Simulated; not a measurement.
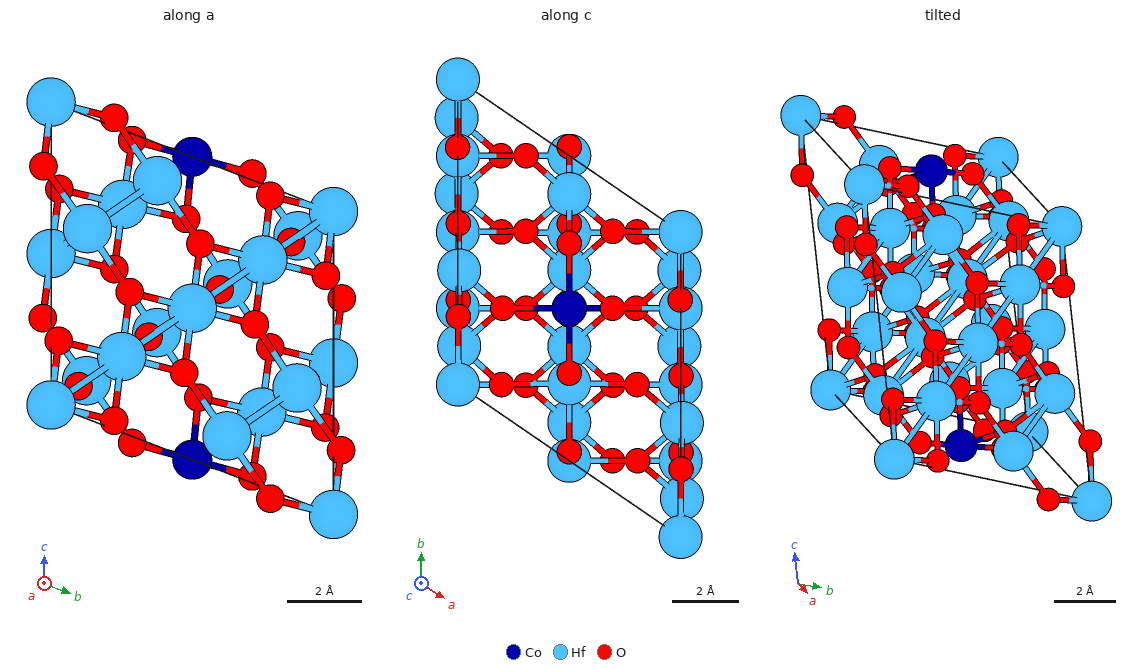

View along the a axis, along the c axis and slightly off an axis, drawn as a ball-and-stick model. The edges of the simulation cell are marked.

In words:

The solid is Hf15CoO32. The symmetry is that of Fmmm (No. 69), on a face-centred orthorhombic lattice. It has 48 atoms to the cell (15 Hf, 1 Co, 32 O).

Starting structure: a structure listed in the Materials Project, repeated into a supercell with a point defect put in. The atoms were relaxed in a fixed cell with DFT PBEsol, scalar-relativistic, plane waves, PAW.

The PBEsol relaxation behind this (48 atoms in its input) took 6.1 min of wall time on 4 threads of AMD EPYC 7B13 (Zen 3), with a peak memory of 3.9 GiB. The host was shared, and the program was a development build.
